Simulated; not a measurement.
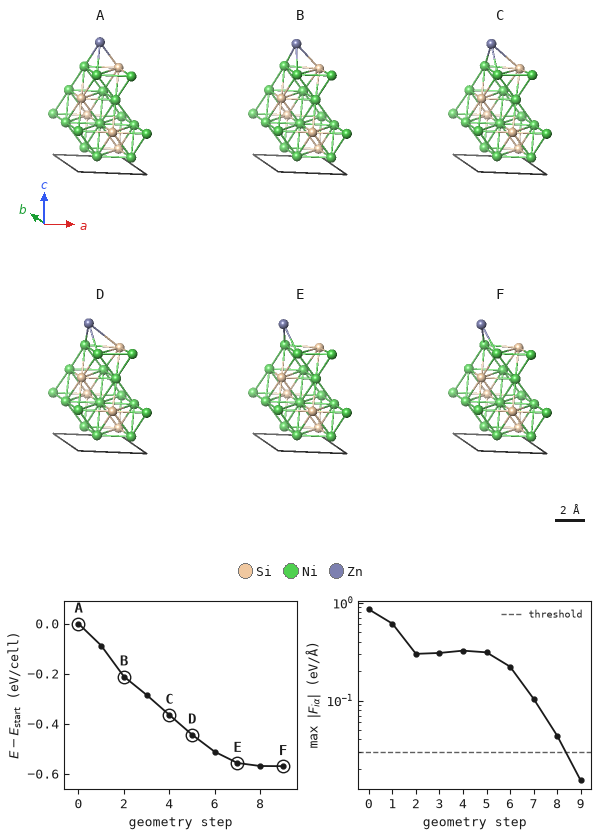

Frames of a constrained relaxation of a slab of composition ZnSi4Ni12 (cut from the Pm-3m phase), marked on the history of the run. Style: ball-and-stick. Shown: the cell of the calculation, outlined in the plane, without the vacuum (origin shifted), slightly off an axis.

Case: Zn put at a hollow Ni-Si-Ni site. The slab is the (1 1 1) face of SiNi3 with Zn on it. 8 atoms are held fixed.

These are results of DFT PBEsol, scalar-relativistic, plane waves, PAW, not measurements.

Input file:
```yaml
crystal:
  lattice:
    - [4.894940614, 0.0, 0.0]
    - [-2.447470307, 4.2391429218, 0.0]
    - [0.0, 0.0, 24.9950534128]
  atoms:
    - { symbol: Si, position: [0.6666666667, 0.3333333333, 0.3400672869] }
    - { symbol: Ni, position: [0.1666666667, 0.8333333333, 0.3400672869] }
    - { symbol: Ni, position: [0.1666666667, 0.3333333333, 0.3400672869] }
    - { symbol: Ni, position: [0.6666666667, 0.8333333333, 0.3400672869] }
    - { symbol: Si, position: [0.3333333333, 0.6666666667, 0.4200171515] }
    - { symbol: Ni, position: [0.8333333333, 0.1666666667, 0.4200171515] }
    - { symbol: Ni, position: [0.8333333333, 0.6666666667, 0.4200171515] }
    - { symbol: Ni, position: [0.3333333333, 0.1666666667, 0.4200171515] }
    - { symbol: Si, position: [0.0, 0.0, 0.5003396894] }
    - { symbol: Ni, position: [0.499621461, 0.500378539, 0.4996900996] }
    - { symbol: Ni, position: [0.499621461, -0.0007570779, 0.4996900996] }
    - { symbol: Ni, position: [0.0007570779, 0.500378539, 0.4996900996] }
    - { symbol: Si, position: [0.6666666667, 0.3333333333, 0.5789599858] }
    - { symbol: Ni, position: [0.1649656784, 0.8350343216, 0.578860068] }
    - { symbol: Ni, position: [0.1649656784, 0.3299313567, 0.578860068] }
    - { symbol: Ni, position: [0.6700686433, 0.8350343216, 0.578860068] }
    - { symbol: Zn, position: [0.3321993411, 0.1660996706, 0.6597759763] }
basis:
  ecutwfc: 420
kpoints:
  mp_grid: { grid: [6, 6, 1] }
hamiltonian:
  xc: pbesol
scf:
  occupations: { method: gaussian, width: 0.1 }
output:
  forces: true
  eigenvalues: true
relax:
  adjacent_minimum: "off"
  f_tol: 0.03
  max_steps: 70
  constraints: [{ sites: [0, 1, 2, 3, 4, 5, 6, 7] }]
efield:
  axis: 3
  dipole_correction: true
  ramp_width: 0.04
```

Launched with:
```bash
dft run input.yaml --threads 4 --pin off --max-ram 10240MiB --backend cpu --events-out ev --progress --plain --runs-dir out
```

**Describe the path.**

After 9 geometry steps the energy has fallen by 0.569 eV per cell of the calculation. Largest force component left free by the constraints: 0.85 eV/Å at the start, 0.015 eV/Å at the end. Zn17 moves most: 1.41 Å within the plane. By element the largest moves are Zn 1.41 Å, Si 0.07 Å, Ni 0.04 Å. The cell doesn't change. Near-neighbour distances that change, for instance: Ni16–Zn17 3.460 → 2.360 Å, Si13–Zn17 2.468 → 3.460 Å, Ni14–Zn17 2.462 → 2.362 Å, Ni12–Si13 2.435 → 2.373 Å. New near contacts form, among them: Ni16–Zn17 (3.46 → 2.36 Å). Bond angles that change, for instance: Ni14–Zn17–Ni15 58.9° → 62.7°. The run took 2.9 min on 4 threads of Intel(R) Xeon(R) 6975P-C (Granite Rapids), on a shared host, peak memory 2.2 GiB. From step 0 to 2: Zn17 moves most (0.28 Å), energy −0.211 eV per cell of the calculation. From step 2 to 4: Zn17 moves most (0.38 Å), energy −0.153 eV per cell of the calculation. From step 4 to 5: Zn17 moves most (0.20 Å), energy −78.8 meV per cell of the calculation. From step 5 to 7: Zn17 moves most (0.39 Å), energy −0.113 eV per cell of the calculation. From step 7 to 9: Zn17 moves most (0.17 Å), energy −12.8 meV per cell of the calculation.

| step | E − E(0), meV/atom | largest force component, eV/Å |
| --- | --- | --- |
| 0 | 0.00 | 0.8546 |
| 1 | -5.14 | 0.6110 |
| 2 | -12.43 | 0.3001 |
| 3 | -16.74 | 0.3065 |
| 4 | -21.44 | 0.3235 |
| 5 | -26.08 | 0.3110 |
| 6 | -30.10 | 0.2221 |
| 7 | -32.74 | 0.1043 |
| 8 | -33.45 | 0.0438 |
| 9 | -33.49 | 0.0152 |

Limits of the set-up: the periodic images lie only 4.9 Å apart, so the values are limited by the cell's size; an element that often carries a moment was run without spin polarisation.
